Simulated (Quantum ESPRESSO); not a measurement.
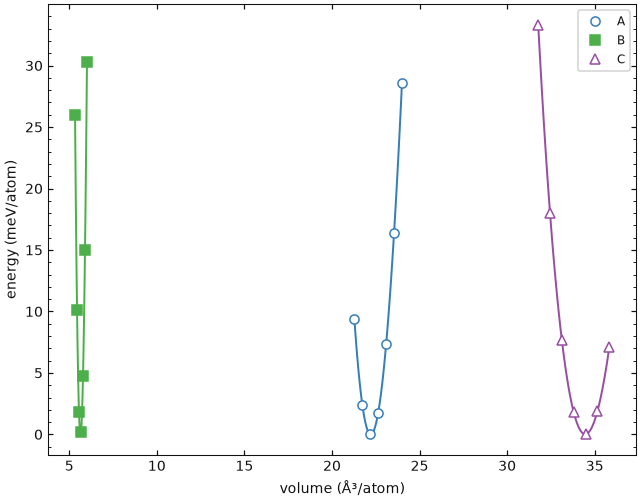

Plotted: energy against volume, with one curve for each element, for C, Ge and Sn (all in space group Fd-3m (No. 227)). The labels are replaced by letters.

Computed with Quantum ESPRESSO 7.5: plane-wave DFT, no spin polarisation; energies at scaled volumes of the given cell, shape and fractions fixed, counted from the fit's minimum, third-order Birch-Murnaghan fit. Level: r2SCAN.

occupations Fermi–Dirac; smearing width 0.05 eV; potentials SG15 PBE 1.2.

Q: Which letter stands for which compound?

A: A: Ge; B: C; C: Sn.

Caveats: coarse k mesh (Sn); potentials made for another functional.

Cost: 3 timed runs behind this (r2SCAN equation of state; inputs of 2 atoms) needed 8 to 25 min of wall time each, on 4 MPI ranks of various AMD EPYC and Arm Neoverse processors. The hosts were shared with other jobs.
